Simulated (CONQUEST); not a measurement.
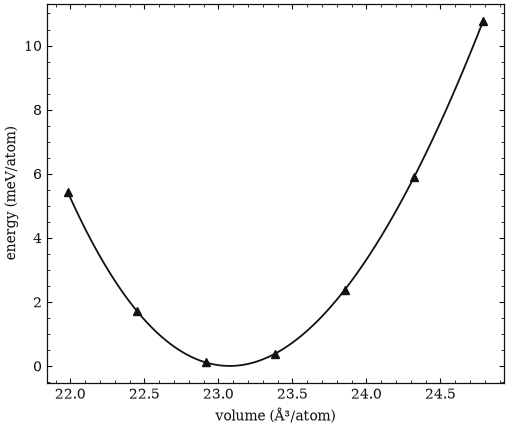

Plotted: energy against volume.

Method: DFT in numerical atomic orbitals with pseudopotentials, no spin polarisation; energies at scaled volumes of the given cell, shape and fractions fixed, counted from the fit's minimum, third-order Birch-Murnaghan fit (CONQUEST 1.3). Level: PBEsol.

**For which of these solids was it computed?**
A. Na₂S, Fm-3m (No. 225)
B. Al, Fm-3m (No. 225)
C. MgO, P-6m2 (No. 187)

A, Na₂S: energy from 0.11 meV/atom to 10.77 meV/atom, V0 23.08 Å³/atom, B0 30.8 GPa. The others give: Al, energy from 0.14 meV/atom to 20.49 meV/atom, V0 16.35 Å³/atom, B0 81 GPa; MgO, energy from 0.47 meV/atom to 18.23 meV/atom, V0 9.932 Å³/atom, B0 146 GPa.

For MgO, limits of the calculation: the atomic fractions, and in a volume scan the shape, are frozen while scaling, which makes layered, chain and framework solids too stiff.

Time and hardware: 3 timed runs behind this (PBEsol equation of state) took 5.5 to 10 min of wall time each, on one thread of various AMD EPYC and Intel Xeon processors. The hosts were shared with other jobs, which can slow a run.
